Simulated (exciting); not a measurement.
## AlNi: 7 runs along one coordinate

System: AlNi (2 atoms in the cell).
Method: Kohn-Sham DFT of a periodic cell, PBE, all-electron LAPW+lo, shipped species files, spin-polarised (exciting sodium).

The 7 runs differ only in the geometry, by an even scaling of the cell at fixed fractional positions. The structure derives from an entry of the Crystallography Open Database.

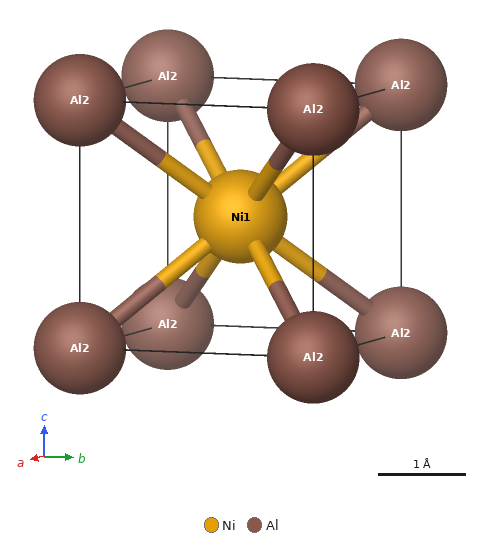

Figure 1. The structure of run 4 (ball-and-stick view of the cell of the calculation, seen slightly off an axis; atoms are numbered from 1 in the order of the input).

**Input of run 4**
```
<input>
  <title>AlNi</title>
  <structure speciespath="./" tshift="false">
    <crystal scale="1">
      <basevect>5.444300965047 0.000000000000 0.000000000000</basevect>
      <basevect>0.000000000000 5.444300965047 0.000000000000</basevect>
      <basevect>0.000000000000 0.000000000000 5.444300965047</basevect>
    </crystal>
    <species speciesfile="Ni.xml" rmt="2">
      <atom coord="0.500000000000 0.500000000000 0.500000000000" bfcmt="0 0 -8"/>
    </species>
    <species speciesfile="Al.xml" rmt="2">
      <atom coord="0.000000000000 0.000000000000 0.000000000000" bfcmt="0 0 0"/>
    </species>
  </structure>
  <groundstate do="fromscratch" ngridk="9 9 9" rgkmax="9" gmaxvr="14" lmaxapw="10" lmaxmat="10" lmaxvr="8" xctype="GGA_PBE" stype="Fermi Dirac" swidth="0.00183747" nempty="24" ValenceRelativity="iora*" epsengy="1e-05" epspot="1e-05" maxscl="90" tforce="true" outputlevel="normal">
    <spin reducebf="0.5"/>
  </groundstate>
</input>
```

Command:
```bash
OMP_NUM_THREADS=1 exciting_smp
```

Run 3 has the same physical settings and fractional positions; its lattice vectors (Å) are:
```
   2.861664    0.000000    0.000000
   0.000000    2.861664    0.000000
   0.000000    0.000000    2.861664
```

**Results, with one run withheld**

```tsv
run	volume per atom (Å³)	free energy per atom, from the lowest run given (meV)
1	11.239	34.57
2	11.478	17.18
3	11.717	?
4	11.956	0.42
5	12.196	0.00
6	12.435	3.83
7	12.674	11.96
```

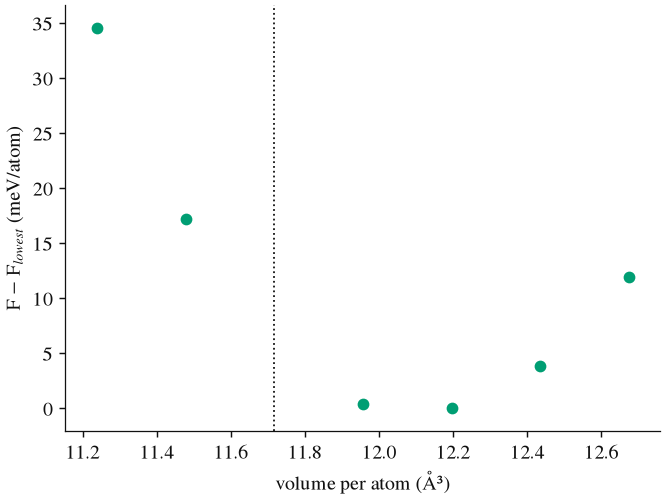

Figure 2. Free energy per atom of the runs given; the dotted line marks run 3.

Estimate the energy of run 3 from the others.

A cubic polynomial in V^(−2/3) (the Birch–Murnaghan form), fitted to the 6 runs given, misses them by at most 0.08 meV per atom. With x = V^(−2/3) − 0.19102 Å⁻², it reads F = 0.20341 + 987.31 x + 3.7823e+05 x² + 4.1131e+05 x³ (meV per atom). At run 3 it gives 6.02 meV per atom, and the run itself gives 5.96. The fit has its minimum at 12.102 Å³ per atom, where V d²F/dV² gives 160 GPa: the bulk modulus at this level, since symmetry fixes the shape and the positions.

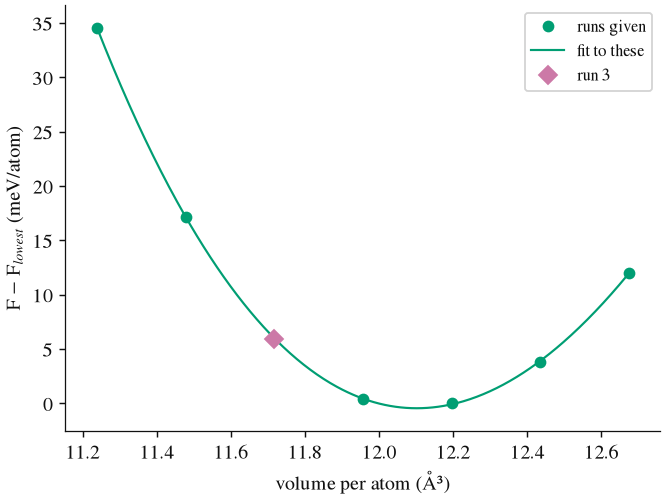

Figure 3. The fit and the withheld run.

**Some lines of the output (run 3)**
```
[...]
 Fermi energy                               :         0.35632577
 DOS at Fermi energy (states/Ha/cell)       :        20.49539870
 Absolute change in total energy   (target) :  0.315140E-04  ( 0.100000E-04)
 Total energy                               :     -1763.70285625
 Fermi energy                               :         0.35632575
 DOS at Fermi energy (states/Ha/cell)       :        20.49539614
 Absolute change in total energy   (target) :  0.132614E-05  ( 0.100000E-04)
 Total energy                               :     -1763.70286109
 Fermi energy                               :         0.35632574
 DOS at Fermi energy (states/Ha/cell)       :        20.49539338
 Absolute change in total energy   (target) :  0.483850E-05  ( 0.100000E-04)
 Total energy                               :     -1763.70284868
 Fermi energy                               :         0.35632578
 DOS at Fermi energy (states/Ha/cell)       :        20.49539804
```

Notes: Points of doubt noted for this run: forces with spin.

Wall-clock times with 2 atoms in the input: PBE single point, 1.8 min; PBE equation of state (6 runs), 99 s to 2.1 min each. They ran on one thread of Arm Neoverse V1. Each time covers all that its run computed. The hosts were shared, so the times are rough.
